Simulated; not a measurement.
A periodic structure is given below.

```
Ta N
1.0
     6.82517    0.00000    0.00000
     0.00000    6.82517    0.00000
     0.00000    0.00000    4.25621
Ta N
8 10
Direct
  0.60484 0.21541 0.50000
  0.28459 0.10484 0.00000
  0.71541 0.89516 0.00000
  0.39516 0.78459 0.50000
  0.10484 0.71541 0.00000
  0.78459 0.60484 0.50000
  0.21541 0.39516 0.50000
  0.89516 0.28459 0.00000
  0.50000 0.50000 0.50000
  0.30612 0.09192 0.50000
  0.40808 0.80612 0.00000
  0.59192 0.19388 0.00000
  0.69388 0.90808 0.50000
  0.00000 0.00000 0.00000
  0.80612 0.59192 0.00000
  0.90808 0.30612 0.50000
  0.09192 0.69388 0.50000
  0.19388 0.40808 0.00000
```

Before looking at a picture, describe the arrangement of atoms.

The structure is one of Ta$_{4}$N$_{5}$. The space group is I4/m (No. 87); the lattice is body-centred tetragonal. With Z = 2, the cell contains 8 Ta, 10 N. Counting contacts within bonding distance, the coordination numbers are Ta 10 and N 4 to 5 (mean 4.8). Some metal-metal contacts may not be counted.

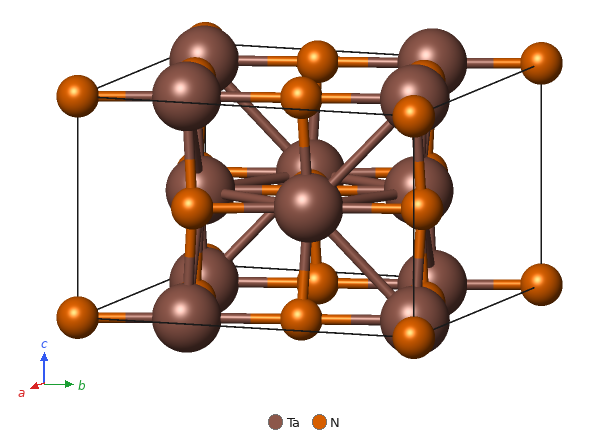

An orthographic ball-and-stick view of the structure, slightly off an axis. Thin lines show the conventional unit cell, with boundary atoms drawn in all their periodic places. Colours: tantalum brown, nitrogen orange.

The initial geometry was a structure listed in the Materials Project. The picture shows the end point of a geometry optimisation with the program, DFT PBEsol, scalar-relativistic, plane waves, PAW.

Timing: a run of the PBEsol cell relaxation behind this (9 atoms in its input) took 59 s of wall time on 4 threads of Arm Neoverse V2, with a peak memory of 0.8 GiB. Launch command: `dft run input.yaml --threads 4 --pin off --max-ram 12288MiB --backend cpu --events-out ev --progress --plain --runs-dir out`. The host was shared, and the program was a development build.
